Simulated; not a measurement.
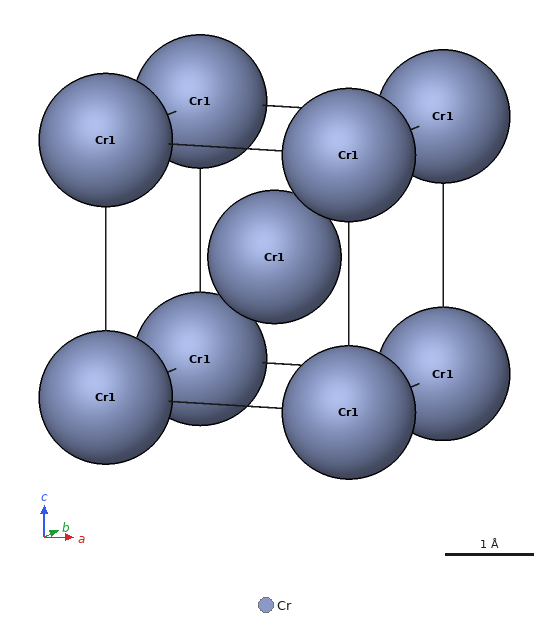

**Figure 1.** The structure as given in the input (spheres-only view of the cell 2 times as large as that of the calculation, set on its symmetry axes, seen slightly off an axis; atoms are numbered from 1 in the order of the input). An atom can appear more than once, as a periodic image.

# Cr: a changed input and its effect

System: Cr (Im-3m, 1 atom in the cell).
Method of run 1: Kohn-Sham DFT of a periodic cell, PBE, built-in PAW, spin-polarised.

The structure derives from a Materials Project entry. Text and figures count atoms from 1; the logs count them from 0 in places.

**Input, run 1**
```yaml
crystal:
  lattice:
    - [-1.4844496776, 1.4844496776, 1.4844496776]
    - [1.4844496776, -1.4844496776, 1.4844496776]
    - [1.4844496776, 1.4844496776, -1.4844496776]
  atoms:
    - { symbol: Cr, position: [0.0, 0.0, 0.0], spin: 0.8 }
hamiltonian:
  xc: pbe
  pseudopotentials: { kind: paw }
magnetization:
  spin_polarized: true
  initial_magnetization: 0.8
  spin_locking: { lock_magnetization: hard }
kpoints:
  mp_grid: { grid: [10, 10, 10] }
scf:
  occupations: { method: fermi_dirac, width: 0.05 }
  lower_state_search: "off"
output:
  forces: true
  stress: true
  eigenvalues: true
```

Command:
```bash
dft run input.yaml --threads 2 --pin off --max-ram 5632MiB --backend cpu --events-out ev --progress --plain --runs-dir out
```

Hardware: 2 threads of Arm Neoverse V1, 24 GiB of memory available, shared host.

**Output, shortened to warnings, some set-up lines, iterations and results (run 1)**
```
Warning: output.stress: scf.convergence.dr2_threshold = 1e-7 eV (the SCF's general default) is looser than the 1e-10 eV advised for a printed stress (1e-10 eV for each atom of the cell: 1). What an SCF threshold leaves in a stress goes as its square root, and in the free energy as the threshold itself, and one threshold admits the most on a small cell: of the crystals measured, under no hybrid …
Basis set: ecut = 420 eV, 249 PW (Γ), exchange–correlation on 36×36×36 points (8 copies of the dense FFT grid, shifted against one another)
Symmetry: 48 space group operations
k-points: 47 of 1000
Initial density: superposition of atomic densities (chi_scale 0.1, normalization cell)
[...]
SCF iter   1: F=—  HF=-3379.063702 eV  |F-HF|=—  |Δ(HF+E_count)|=         —  Δρ=1.31e-1 (↑1.31e-1 ↓1.06e-1)  dr2=6.35e0  dr2_m=2.87e-2  M=0.800 μB ∫|m|=0.800 μB  β_m=0.30  …
SCF iter   2: F=—  HF=-3377.414633 eV  |F-HF|=—  |Δ(HF+E_count)|=    1.65e0  Δρ=2.21e-2 (↑2.21e-2 ↓2.06e-2)  dr2=1.17e-1  dr2_m=5.13e-3  M=0.800 μB ∫|m|=0.800 μB  β_m=0.31  …
SCF iter   3: F=—  HF=-3377.389160 eV  |F-HF|=—  |Δ(HF+E_count)|=   2.55e-2  Δρ=1.36e-2 (↑1.31e-2 ↓1.36e-2)  dr2=3.17e-2  dr2_m=2.21e-3  M=0.800 μB ∫|m|=0.800 μB  β_m=0.58  …
SCF iter   4: F=—  HF=-3377.378218 eV  |F-HF|=—  |Δ(HF+E_count)|=   1.09e-2  Δρ=1.59e-3 (↑1.59e-3 ↓6.23e-4)  dr2=7.17e-5  dr2_m=1.05e-4  M=0.800 μB ∫|m|=0.800 μB  β_m=0.79  …
SCF iter   5: F=—  HF=-3377.378447 eV  |F-HF|=—  |Δ(HF+E_count)|=   2.30e-4  Δρ=5.44e-4 (↑5.13e-4 ↓5.44e-4)  dr2=8.41e-5  dr2_m=7.74e-6  M=0.800 μB ∫|m|=0.800 μB  β_m=0.89  …
SCF iter   6: F=—  HF=-3377.378446 eV  |F-HF|=—  |Δ(HF+E_count)|=   1.32e-6  Δρ=1.03e-4 (↑1.03e-4 ↓7.72e-5)  dr2=1.82e-7  dr2_m=9.20e-7  M=0.800 μB ∫|m|=0.800 μB  β_m=0.94  …
SCF iter   7: F=-3377.378449 eV  HF=-3377.378449 eV  |F-HF|=3.87e-8  |Δ(HF+E_count)|=   2.56e-6  Δρ=1.68e-5 (↑1.56e-5 ↓1.68e-5)  dr2=1.14e-8  dr2_m=2.69e-8  M=0.800 μB …
SCF iter   8: F=-3377.378449 eV  HF=-3377.378449 eV  |F-HF|=3.33e-10  |Δ(HF+E_count)|=   7.57e-8  Δρ=1.77e-6 (↑1.63e-6 ↓1.77e-6)  dr2=5.54e-10  dr2_m=1.42e-10  M=0.800 μB …
SCF 1 converged in 8 iterations: F = -3377.378449 eV  dr2 = 5.54e-10
SCF converged after 8 iterations
Stability checked in part: among states of this total moment the steps that led to this state did not find it unstable. No probe was made; neither looks for a lower state of another moment (fixed_total_moment; see scf.lower_state_search)
Magnetization: 0.8000 μB (7.4000 up, 6.6000 down)
Absolute magnetization: 0.8000 μB (∫|ρ↑−ρ↓|)
Spin contamination: 0.0018 ħ² per cell (⟨S²⟩ above its minimum at these occupations)
Per-site moments (μB) at R_I (Å): [(0.7211399506908952, 1.0605961834390063)]
Free energy (F): -3377.378449 eV
Harris-Foulkes:  -3377.378449 eV  (|F-HF|=3.33e-10)
Internal energy: -3377.362285 eV  (E = F + TS)
E sigma→0 (E₀):  -3377.370367 eV
Entropy (-TS):   -0.016164 eV (-16.164 meV/atom)
Fermi energy:    16.711987 (↑ 17.157661, ↓ 16.266314) eV
--- Per-component energies (eV) ---
  E_band       = -178.544476
  E_kinetic    = 340.582215
  E_local      = -1284.474545  (includes V_loc(G=0)·N_el)
  E_nonlocal   = 78.421637
  E_hartree    = 551.385121
  E_xc         = -138.987713
  E_vxc        = -177.229130  (∫ρ·V_xc dr)
  E_paw        = -1194.503551  (= ΣΔE_a)
  E_vpaw       = -238.614087  (= ΣTr[D̂ρ^β])
  E_aug_tail   = 0.000305  (compensation charges beyond the density's cutoff)
  E_ewald      = -1729.785753
  E_smearing   = -0.016164  (= −TS)
  E_closure    = 0.000000  (closes the sum)
  Σ components = -3377.378449   (vs F -3377.378449, Δ=0.00e0)
--- Forces (eV/Å), atoms counted from 1 ---
  atom   1  Cr    -0.00000000     0.00000000     0.00000000
  max |Σ_I F_I| component: 9.86e-32 eV/Å
--- Stress (GPa, compression-positive) ---
      -19.114698      -0.000000       0.000000
        0.000000     -19.114698       0.000000
       -0.000000       0.000000     -19.114698
  P = ⅓ Tr σ = -19.1147 GPa (-191.147 kbar)
```

The input of run 2 differs as follows (lines with − go, lines with + come):
```diff
-    - { symbol: Cr, position: [0.0, 0.0, 0.0], spin: 0.8 }
+    - { symbol: Cr, position: [0.0, 0.0, 0.0], spin: 4.5 }
-  initial_magnetization: 0.8
+  initial_magnetization: 4.5
```

What does this change do to the results?

The total moment is fixed by the input in run 1 and run 2, so the state need not be the lowest. With the same functional and potentials, run 2 lies 2541.3 meV per atom higher. The net moment of the cell goes from 0.80 to 4.50 μB. The pressure goes from −19.11 to 72.80 GPa. The SCF takes 7 iterations against 8.

**Output, shortened to warnings, some set-up lines, iterations and results (run 2)**
```
Warning: output.stress: scf.convergence.dr2_threshold = 1e-7 eV (the SCF's general default) is looser than the 1e-10 eV advised for a printed stress (1e-10 eV for each atom of the cell: 1). What an SCF threshold leaves in a stress goes as its square root, and in the free energy as the threshold itself, and one threshold admits the most on a small cell: of the crystals measured, under no hybrid …
Basis set: ecut = 420 eV, 249 PW (Γ), exchange–correlation on 36×36×36 points (8 copies of the dense FFT grid, shifted against one another)
Symmetry: 48 space group operations
k-points: 47 of 1000
Initial density: superposition of atomic densities (chi_scale 0.1, normalization cell)
[...]
SCF iter   1: F=—  HF=-3374.510002 eV  |F-HF|=—  |Δ(HF+E_count)|=         —  Δρ=1.24e-1 (↑1.24e-1 ↓7.34e-2)  dr2=4.87e-1  dr2_m=1.13e0  M=4.500 μB ∫|m|=4.500 μB  β_m=0.30  …
SCF iter   2: F=—  HF=-3374.622017 eV  |F-HF|=—  |Δ(HF+E_count)|=   1.12e-1  Δρ=6.80e-2 (↑6.80e-2 ↓5.95e-2)  dr2=6.72e-2  dr2_m=4.71e-1  M=4.500 μB ∫|m|=4.500 μB  β_m=0.52  …
SCF iter   3: F=—  HF=-3374.833937 eV  |F-HF|=—  |Δ(HF+E_count)|=   2.12e-1  Δρ=3.10e-2 (↑3.10e-2 ↓1.27e-2)  dr2=3.95e-2  dr2_m=5.62e-2  M=4.500 μB ∫|m|=4.500 μB  β_m=0.51  …
SCF iter   4: F=—  HF=-3374.837003 eV  |F-HF|=—  |Δ(HF+E_count)|=   3.07e-3  Δρ=1.61e-3 (↑1.56e-3 ↓1.61e-3)  dr2=1.53e-4  dr2_m=2.63e-4  M=4.500 μB ∫|m|=4.500 μB  β_m=0.75  …
SCF iter   5: F=—  HF=-3374.837139 eV  |F-HF|=—  |Δ(HF+E_count)|=   1.37e-4  Δρ=4.98e-4 (↑4.98e-4 ↓1.69e-4)  dr2=4.66e-5  dr2_m=3.35e-6  M=4.500 μB ∫|m|=4.500 μB  β_m=0.72  …
SCF iter   6: F=—  HF=-3374.837121 eV  |F-HF|=—  |Δ(HF+E_count)|=   1.85e-5  Δρ=2.75e-5 (↑2.75e-5 ↓1.91e-5)  dr2=1.27e-7  dr2_m=3.10e-8  M=4.500 μB ∫|m|=4.500 μB  β_m=0.85  …
SCF iter   7: F=-3374.837121 eV  HF=-3374.837121 eV  |F-HF|=1.68e-9  |Δ(HF+E_count)|=   1.03e-7  Δρ=2.12e-6 (↑1.70e-6 ↓2.12e-6)  dr2=2.73e-10  dr2_m=3.26e-10  M=4.500 μB …
SCF 1 converged in 7 iterations: F = -3374.837121 eV  dr2 = 2.73e-10
SCF converged after 7 iterations
Stability checked in part: among states of this total moment the steps that led to this state did not find it unstable. No probe was made; neither looks for a lower state of another moment (fixed_total_moment; see scf.lower_state_search)
Magnetization: 4.5000 μB (9.2500 up, 4.7500 down)
Absolute magnetization: 4.5000 μB (∫|ρ↑−ρ↓|, with the PAW one-centre terms)
Spin contamination: 0.0018 ħ² per cell (⟨S²⟩ above its minimum at these occupations)
Per-site moments (μB) at R_I (Å): [(3.8165620949856374, 1.0605961834390063)]
Free energy (F): -3374.837121 eV
Harris-Foulkes:  -3374.837121 eV  (|F-HF|=1.68e-9)
Internal energy: -3374.826913 eV  (E = F + TS)
E sigma→0 (E₀):  -3374.832017 eV
Entropy (-TS):   -0.010208 eV (-10.208 meV/atom)
Fermi energy:    17.573021 (↑ 19.005181, ↓ 16.140862) eV
--- Per-component energies (eV) ---
  E_band       = -154.875984
  E_kinetic    = 348.499572
  E_local      = -1317.559524  (includes V_loc(G=0)·N_el)
  E_nonlocal   = 89.602399
  E_hartree    = 576.861973
  E_xc         = -139.638896
  E_vxc        = -178.184047  (∫ρ·V_xc dr)
  E_paw        = -1202.806986  (= ΣΔE_a)
  E_vpaw       = -250.959411  (= ΣTr[D̂ρ^β])
  E_aug_tail   = 0.000301  (compensation charges beyond the density's cutoff)
  E_ewald      = -1729.785753
  E_smearing   = -0.010208  (= −TS)
  E_closure    = -0.000000  (closes the sum)
  Σ components = -3374.837121   (vs F -3374.837121, Δ=0.00e0)
--- Forces (eV/Å), atoms counted from 1 ---
  atom   1  Cr    -0.00000000     0.00000000     0.00000000
  max |Σ_I F_I| component: 7.81e-32 eV/Å
--- Stress (GPa, compression-positive) ---
       72.804733      -0.000000      -0.000000
       -0.000000      72.804733       0.000000
        0.000000      -0.000000      72.804733
  P = ⅓ Tr σ = 72.8047 GPa (728.047 kbar)
```

**The two runs side by side**

```csv
quantity,run 1,run 2
outcome,converged,converged
free energy per atom (eV),−3377.3784,−3374.8371
"energy per atom, smearing taken to zero (eV)",−3377.3704,−3374.8320
net moment of the cell (μB),0.80,4.50
absolute moment of the cell (μB),0.80,4.50
pressure (GPa),−19.11,72.80
largest force (eV/Å),0.000,0.000
SCF iterations,8,7
irreducible k-points,47,47
plane waves at Γ,249,249
wall time (shared host),0.81 s,0.76 s
```

For both runs: Warnings: the SCF threshold is looser than advised for the printed stress. For run 1: The cell is under a tension of 19.1 GPa at this level, so it is not at its volume of zero pressure. For run 2: The cell is under a pressure of 73 GPa at this level, so it is not at its volume of zero pressure.
